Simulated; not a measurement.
A structure file:

```
CELL_PARAMETERS angstrom
2.45563 0.00000 0.00000
1.22720 2.12700 0.00000
0.49113 0.00000 14.23111
ATOMIC_POSITIONS crystal
C 0.00832 0.08332 0.87504
C 0.10832 0.08332 0.37504
C 0.65833 0.58332 0.12496
C 0.55833 0.58332 0.62496
C 0.99168 0.91668 0.12496
C 0.89168 0.91668 0.62496
C 0.34167 0.41668 0.87504
C 0.44167 0.41668 0.37504
```

Q: What would you see if this were drawn?

A: The element is carbon. The symmetry is that of P-1 (No. 2), on a primitive triclinic lattice. The cell holds eight atoms. The coordination shell of C holds three C in a trigonal planar arrangement at 1.42 Å. The contacts within bonding distance build C layers parallel to (001).

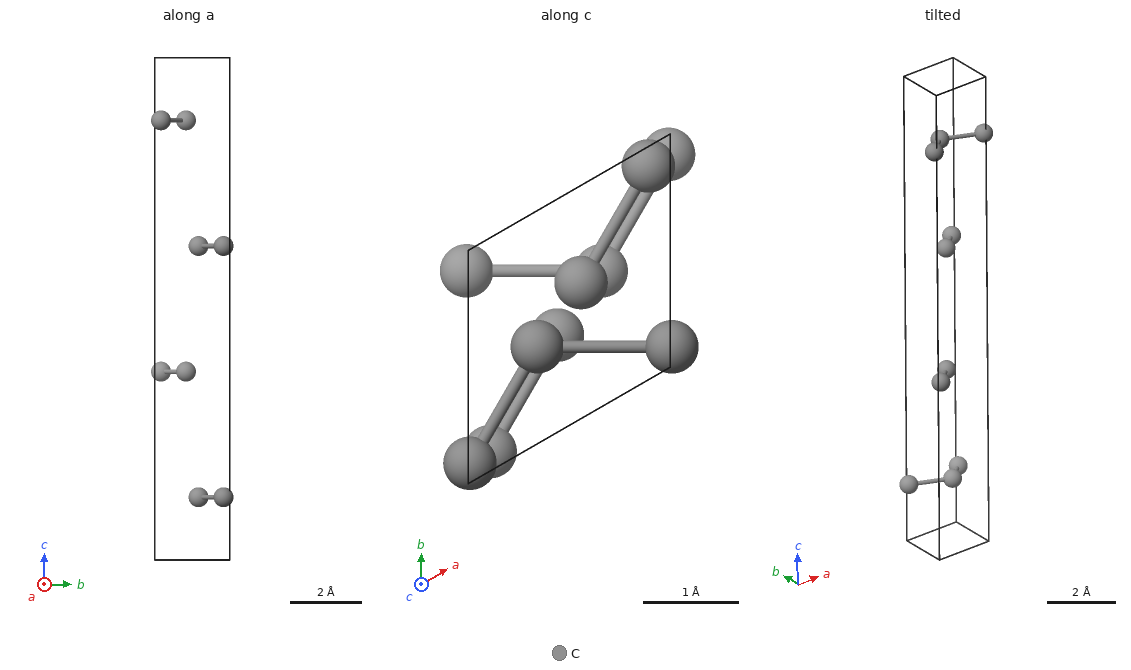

Structure drawing (ball-and-stick), viewed along the a axis, along the c axis and slightly off an axis. The parallelepiped is the conventional unit cell.

Its origin is a structure listed in the Materials Project. The cell was then strained or its atoms displaced on purpose. A calculation with the program used it as input.

Timing: the r2SCAN single point behind this (8 atoms in its input) took 3.5 min (wall time) on 2 threads of Intel Xeon at 2.5 GHz (Skylake/Cascade Lake), with a peak memory of 1.8 GiB. The host was shared with other jobs. The program was a development build.
